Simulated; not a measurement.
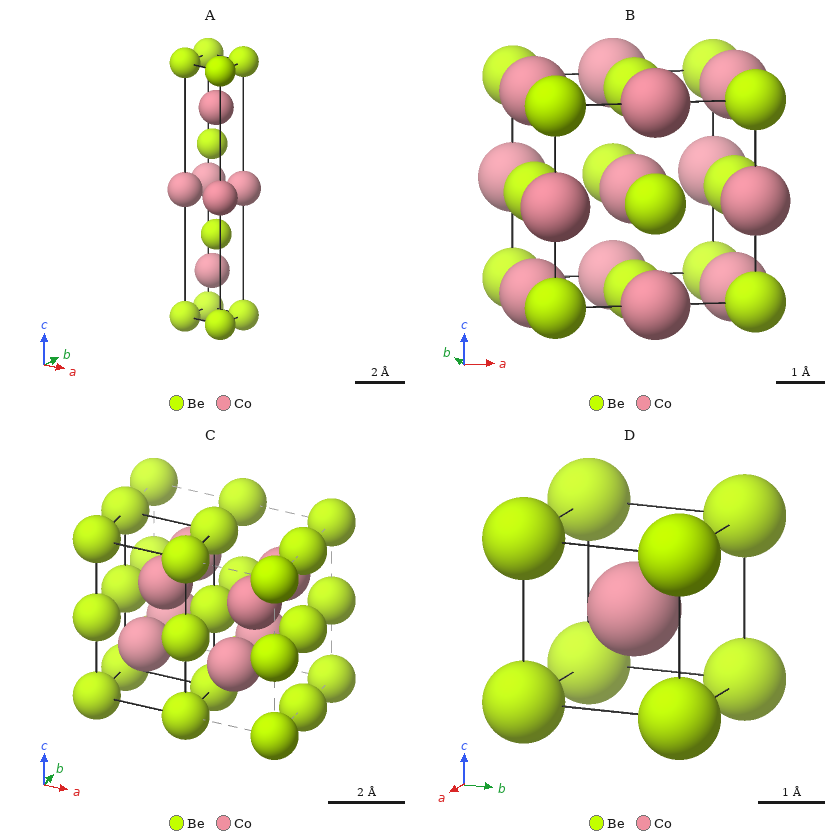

Four structures of BeCo, each relaxed to rest (conventional cells in solid outline, small ones repeated, each panel with its own scale). Method: DFT PBE, scalar-relativistic, plane waves, PAW, with collinear spins.

Name the structure in each panel.

A: 6 atoms a cell on a rhombohedral (trigonal R) lattice, R-3m; B: rock salt (NaCl type), Fm-3m; C: nickel arsenide (NiAs) type, P6_3/mmc; D: caesium chloride (CsCl, B2) type, Pm-3m.

Which of these is lowest in energy, and how far above it do the others lie?

D, then A (+198 meV/atom), C (+505 meV/atom) and B (+614 meV/atom), energies at zero smearing.

Collect the results in a table.

| panel | structure | E − E(lowest) (meV/atom) | volume (Å³/atom) | gap (eV) |
| --- | --- | --- | --- | --- |
| D | Pm-3m | 0 | 8.7 | metal |
| A | R-3m | 198 | 9.1 | metal |
| C | P6_3/mmc | 505 | 9.8 | metal |
| B | Fm-3m | 614 | 9.7 | metal |

Some of these may be structure types tried for this composition rather than known phases, and the most stable form need not be among them. Gaps are taken on the k-mesh, the band path or extra points of each run.

Timing: 4 timed runs behind this (PBE cell relaxation; inputs of 2 to 4 atoms) needed 33 s to 5.1 min of wall time each, on one thread of Arm Neoverse V2 or Intel Xeon 6975P-C (Granite Rapids), where recorded. Some hosts were shared, and the program was a development build.
